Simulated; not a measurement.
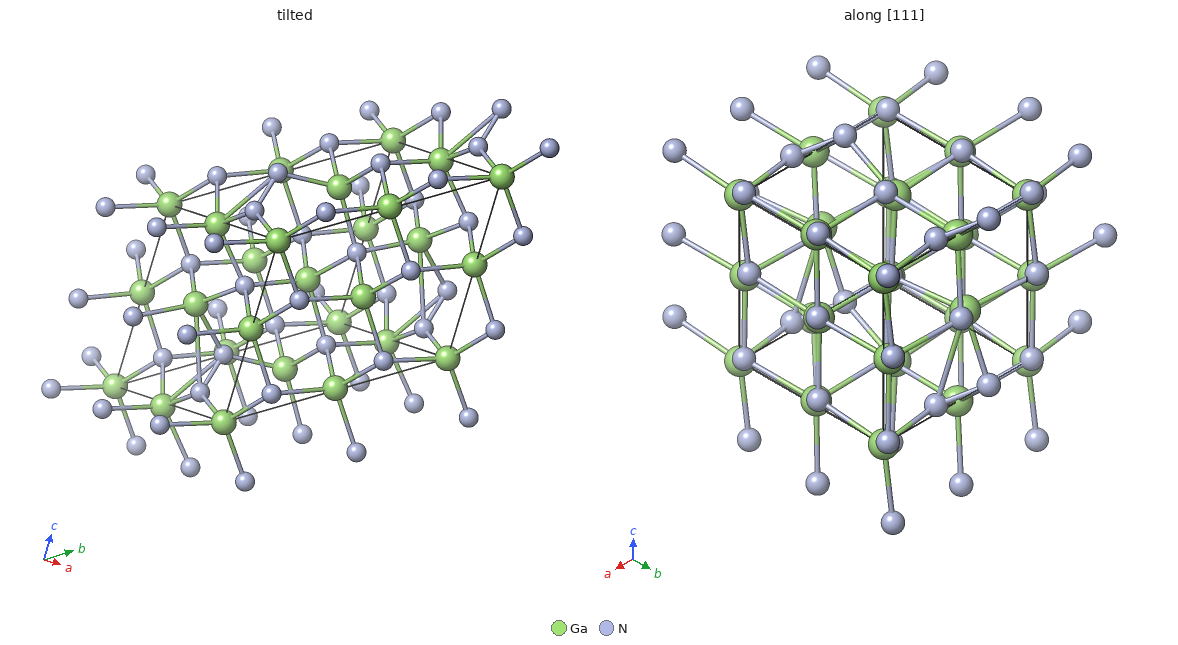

View slightly off an axis and along [111], drawn as a ball-and-stick model. The lines enclose the simulation cell; boundary atoms appear with their images. Some atoms of the next cells are drawn as well. Cell: a = 6.433 Å, b = 6.433 Å, c = 6.433 Å, α = 60.00°, β = 60.00°, γ = 60.00°.

The compound is Ga8N9. All rotations and mirrors are lost; the group is P1. Atoms per cell: 17 (8 Ga, 9 N).

Starting structure: a structure listed in the Materials Project, repeated into a supercell with a point defect put in. Later steps of the study changed the cell or its atoms. It went into a calculation with the program.

Run time: the PBE path search behind this (17 atoms in its input) took 6.4 min on 4 threads of Intel Xeon 6975P-C (Granite Rapids), with a peak memory of 2.7 GiB. The host was shared with other jobs. The program was a development build.
